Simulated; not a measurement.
System: TaRu, space group Pm-3m (No. 221).

Starting cell:
```xyz
2
Lattice="3.1870 0.0000 0.0000 0.0000 3.1870 0.0000 0.0000 0.0000 3.1870" Properties=species:S:1:pos:R:3 pbc="T T T"
Ta    1.5935    1.5935    1.5935
Ru    0.0000    0.0000    0.0000
```

Method: volume and cell lengths of one structure relaxed by several density functionals; plane waves with PAW datasets, Γ-centred k mesh. All runs: no spin polarisation.

occupations Gaussian; smearing width 0.1 eV.

The space group named is that of the starting cell.

Predict the volume by functional. The cases: PBE; LDA; PBE+D3(BJ).

LDA gives 15.160 Å³/atom, PBE+D3(BJ) 15.566 Å³/atom and PBE 15.983 Å³/atom.

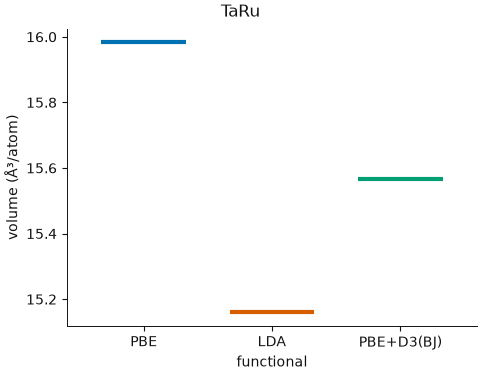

Cost: 3 of the runs behind this (inputs of 2 atoms) needed 11 to 26 s of wall time each, on one thread of Intel Xeon 6975P-C (Granite Rapids), where recorded. Some hosts were shared, so the times are rough. The program was a development build.
